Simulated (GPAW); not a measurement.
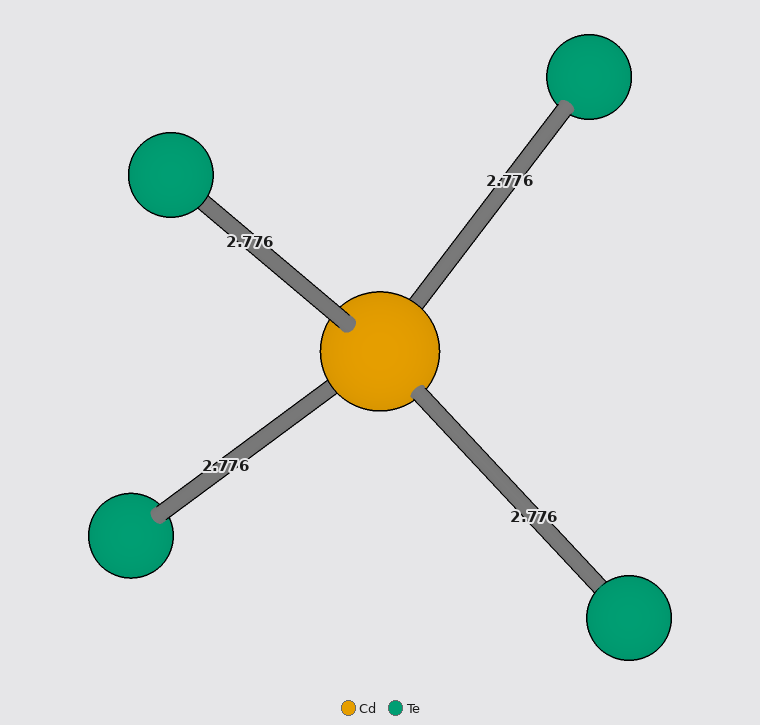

The surroundings of site Cd1 (at 0.000, 0.000, 0.000) in CdTe in space group F-43m, with bond lengths in Å.

Origin of the cell: an entry of the Crystallography Open Database, as set up for an electronic-structure calculation.

```xyz
8
Lattice="6.4100 0.0000 0.0000 0.0000 6.4100 0.0000 0.0000 0.0000 6.4100" Properties=species:S:1:pos:R:3 pbc="T T T"
Te    1.6025    1.6025    1.6025
Cd    0.0000    0.0000    0.0000
Te    1.6025    4.8075    4.8075
Cd    0.0000    3.2050    3.2050
Te    4.8075    1.6025    4.8075
Cd    3.2050    0.0000    3.2050
Te    4.8075    4.8075    1.6025
Cd    3.2050    3.2050    0.0000
```

Bond valence s = exp((R0 − d)/b), R0 fitted to published crystal structures with b = 0.37 Å; R0 in Å: Cd2+–Te 2.556.

### Calculate the bond-valence sum of Cd1 from the bonds drawn.

4 × 0.552 = 2.21 v.u., against a formal valence of 2: overbonded (bonds short for this ion) by 0.21.

### And over the whole structure?

```tsv
site	x, y, z	formal valence	bond-valence sum	difference
Te1	0.250, 0.250, 0.250	−2	2.21	0.21
Cd1	0.000, 0.000, 0.000	+2	2.21	0.21
```

These sums include all anions within 5 Å. The global instability index (root mean square of the differences over all atoms) is 0.21 v.u.: above 0.2, which by the usual rule of thumb marks a strained structure, or a parameter that doesn't suit the bond. The cell was not relaxed for this table, and a volume that is off by a few per cent shifts all sums together.

A run of the PBE single point behind this (2 atoms in its input) needed 29 s on one thread of AMD EPYC 7571. The host was shared, so the time is rough.
